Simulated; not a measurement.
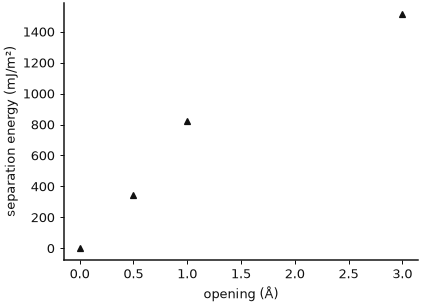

Plotted: separation energy against opening for In₂SbAs, space group R3m (No. 160).

Structure:
```
CELL_PARAMETERS angstrom
0.00000 2.57368 -7.29071
-4.45774 0.00000 0.00000
-2.22887 11.58154 0.00000
ATOMIC_POSITIONS crystal
In 0.01485 0.66832 0.53697
In 0.01485 0.00165 0.87030
In 0.01485 0.33498 0.20363
In 0.48594 0.83177 0.21006
In 0.48594 0.16510 0.54339
In 0.48594 0.49844 0.87673
Sb 0.87292 0.87477 0.12406
Sb 0.87292 0.20810 0.45740
Sb 0.87292 0.54144 0.79073
As 0.37630 0.70848 0.45665
As 0.37630 0.04181 0.78998
As 0.37630 0.37514 0.12331
```

Calculation: rigid opening of a crystal across a plane by lengthening cell vector c along the normal, one cut a cell, unrelaxed, by plane-wave density functional theory with PAW datasets, free energies less that of the undisturbed cell; scalar-relativistic. Level: PBEsol, no spin polarisation.

- wave cutoff: 420 eV
- k mesh: 7×11×5
- occupations: Gaussian
- smearing width: 0.15 eV
- k shift: (0, 0, 0) (mesh steps)
- start: relaxed
- height of the cut: 0 (fraction of cell vector c)

From this curve and the settings, what does the calculation give for the traction at the same points?

The traction goes from −0.01 GPa at opening 0.0 Å to 0.57 GPa at 3.0 Å, not monotonically, with a high of 9.99 GPa at 0.5 Å.

| opening (Å) | traction (GPa) |
| --- | --- |
| 0.0 | −0.01 |
| 0.5 | 9.99 |
| 1.0 | 8.49 |
| 3.0 | 0.57 |

Time and hardware: 4 of the runs behind this (PBEsol single point; inputs of 12 atoms) took 2.4 to 3.6 min of wall time each, on 2 threads of AMD EPYC 9R45 (Zen 5). Launch command: `dft run input.yaml --threads 2 --pin off --max-ram 5120MiB --backend cpu --events-out ev --progress --plain --runs-dir out`. The hosts were shared, and the program was a development build.
